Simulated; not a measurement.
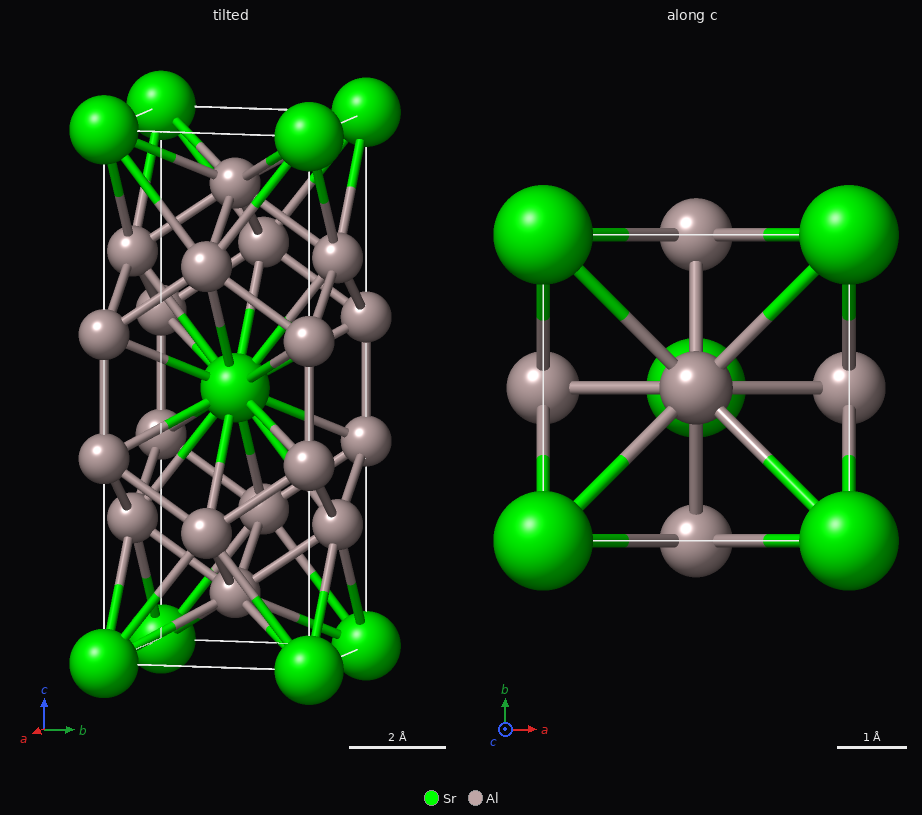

This ball-and-stick model is shown slightly off an axis and along the c axis. The frame is the conventional unit cell; atoms at its boundary are shown with their periodic copies. Cell: a = 4.46 Å, b = 4.46 Å, c = 11.26 Å, α = 90.00°, β = 90.00°, γ = 90.00°.

Source of the structure: a measured structure from the Crystallography Open Database. Earlier steps of the study may have refined or changed the cell and positions. It was the input of a calculation with the program.

Notes on the structure:

The material is SrAl$_{4}$. Space group I4/mmm (No. 139), lattice body-centred tetragonal. In the cell are 2 Sr, 8 Al, which makes 2 formula units. Each Sr has 16 Al at about 3.4 to 3.6 Å. Al takes two kinds of site: 4d with four Sr and four Al in a distorted cubic arrangement (about 3.6 Å to Sr, 2.7 Å to Al); 4e with five Al and four Sr (about 2.6 to 2.7 Å to Al, 3.4 Å to Sr). The bonds build a three-dimensional framework.

Results below were computed with an electronic-structure code, DFT PBE, scalar-relativistic, plane waves, PAW; the settings were plane waves up to 420 eV, k-points about 0.17 Å⁻¹ apart, Gaussian smearing of 0.1 eV, no spin polarisation.

Metal or not?

No gap: in this calculation bands cross the Fermi level.

How charged are the atoms, by the Bader scheme?

Sr +1.27 e; Al -0.51 to -0.12 e.

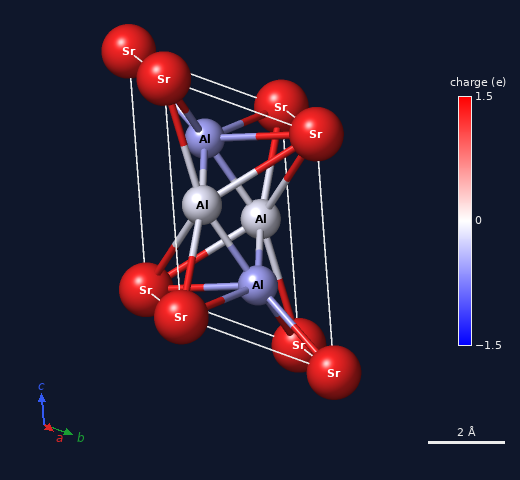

The atoms coloured by those charges. The run's cell of 5 atoms is drawn in a reduced setting, so axes and origin can differ from the first picture.

Is the structure relaxed at this level of theory?

Yes. All forces vanish to within 0.01 eV/Å. The pressure is 0.0 GPa, close to zero.

Cost: the PBE single point behind this (5 atoms in its input) needed 81 s of wall time on one thread of Intel Xeon 6975P-C (Granite Rapids). Command: `dft run input.yaml --threads 1 --pin off --max-ram 2560MiB --backend cpu --events-out ev --progress --plain --runs-dir out`. The host was shared with other jobs. The program was a development build.
